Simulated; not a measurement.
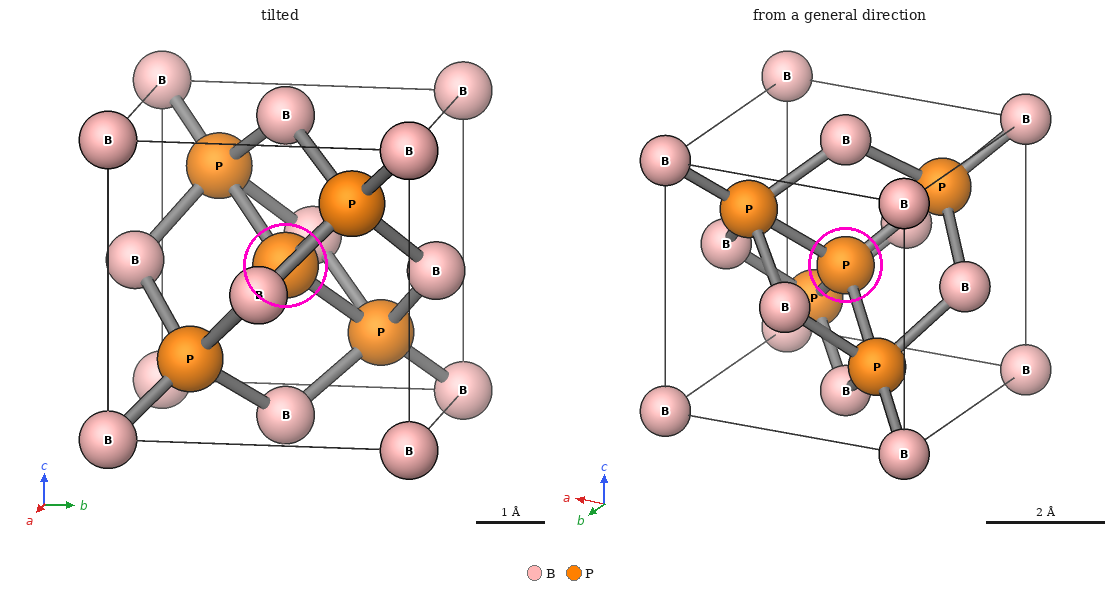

Ball-and-stick representation of a periodic structure, projected slightly off an axis and from a general direction. Atoms at the boundary of the supercell (the box) are drawn once for each face, edge or corner they touch. The host is BP, in a cell of 8 sites, and the cell carries a charge of +2. A ring marks the defect's site.

Question: Spot the defect.

Answer: An interstitial phosphorus atom. It is bonded to four P in a tetrahedral arrangement at about 2.1 Å.

Results below were computed with an electronic-structure code, DFT PBE, scalar-relativistic, plane waves, PAW; the settings were a cutoff energy of 420 eV, a 3×3×3 k-point grid, Gaussian smearing of 0.01 eV, collinear spins.

Question: Does the defect carry a magnetic moment?

Answer: Yes, a net moment of 0.2 μB per cell in this solution, though bands are partly filled on the k-mesh, so it needn't be a moment of the defect.

The atoms were relaxed in the host's cell with DFT PBE, scalar-relativistic, plane waves, PAW.

The PBE relaxation behind this (9 atoms in its input) needed 2.6 s on 4 threads of Arm Neoverse V2, with a peak memory of 0.35 GiB. Launch command: `dft run input.yaml --threads 4 --pin off --max-ram 10240MiB --backend cpu --events-out ev --progress --plain --runs-dir out`. The machine was shared with other jobs. The program was a development build.
